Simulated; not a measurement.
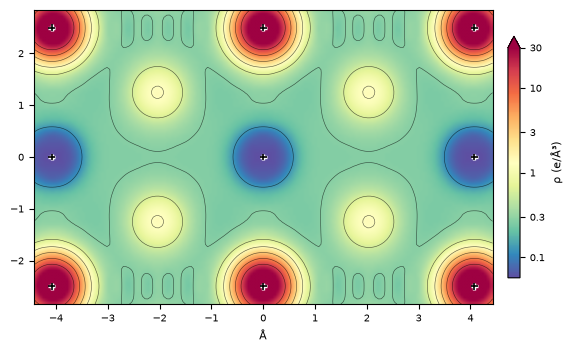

The valence pseudo-density on a plane through atoms (crosses mark nuclei in the plane).

Method: DFT r2SCAN, scalar-relativistic, plane waves, PAW.

Candidates:
A. AlCu3, a = 4.08 Å, b = 4.99 Å, c = 4.37 Å, α = 90.00°, β = 90.00°, γ = 90.00°. Space group Pmmn; a cell that goes back to a database of computed crystals (as listed there, or changed since), not necessarily the ambient phase; computed pressure about 15 GPa in this cell; computed without spin polarisation.
B. C, a = 2.50 Å, b = 2.50 Å, c = 4.17 Å, α = 90.00°, β = 90.00°, γ = 120.00°. Space group P6₃/mmc.

**Which system is this?**

Candidate A: AlCu3 on the (001) plane of the conventional cell, which holds Al and Cu. Al–Cu (2.49 Å): ρ at the midpoint is about 0.29 e/Å³.

Run times: of two timed runs behind this (inputs of 4 to 8 atoms), the shorter needed 1.9 s of wall time and the longer 3.8 min, on 2 threads of Arm Neoverse V1 or Arm Neoverse V2. The hosts were shared with other jobs. The program was a development build.
